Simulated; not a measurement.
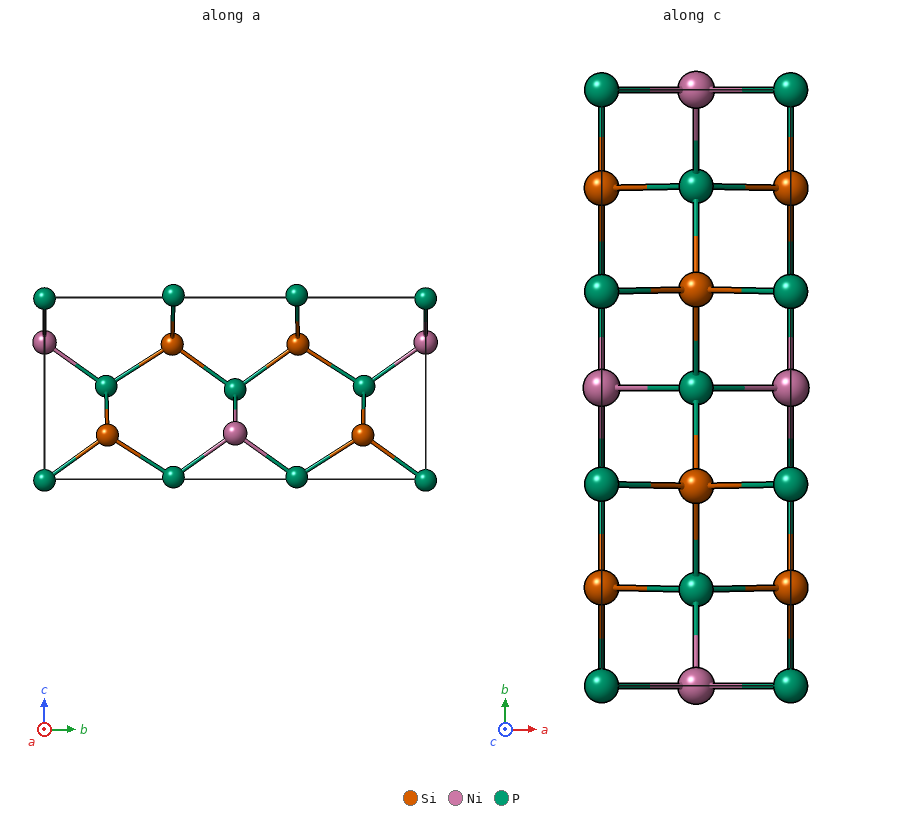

The figure gives a ball-and-stick picture of the atoms, viewed along the a axis and along the c axis. The conventional unit cell is outlined; an atom on or near a face, edge or corner is repeated at each equivalent position.

Si$_{2}$NiP$_{3}$, space group Imm2 (No. 44), a = 3.54 Å, b = 11.16 Å, c = 5.32 Å, α = 90.00°, β = 90.00°, γ = 90.00°.

Run with DFT PBE, scalar-relativistic, plane waves, PAW and these settings: E_cut = 420 eV, k-points about 0.13 Å⁻¹ apart, Gaussian smearing of 0.15 eV, no spin polarisation (a spin-restricted run, not always the ground state).

**What does the calculation say: metal or gapped?**

A metal: bands cross the Fermi level.

**What is the pressure at this volume?**

The computed pressure is 0.0 GPa, close to zero.

The model was built from a structure listed in the Materials Project. Earlier steps of the study may have refined or changed the cell and positions. It was the input of a calculation with the program.

The PBE single point behind this (12 atoms in its input) took 6.7 min (wall time) on 2 threads of Arm Neoverse N1, with a peak memory of 2 GiB. Command: `dft run input.yaml --threads 2 --pin off --max-ram 5120MiB --backend cpu --events-out ev --progress --plain --runs-dir out`. The host was shared, and the program was a development build.
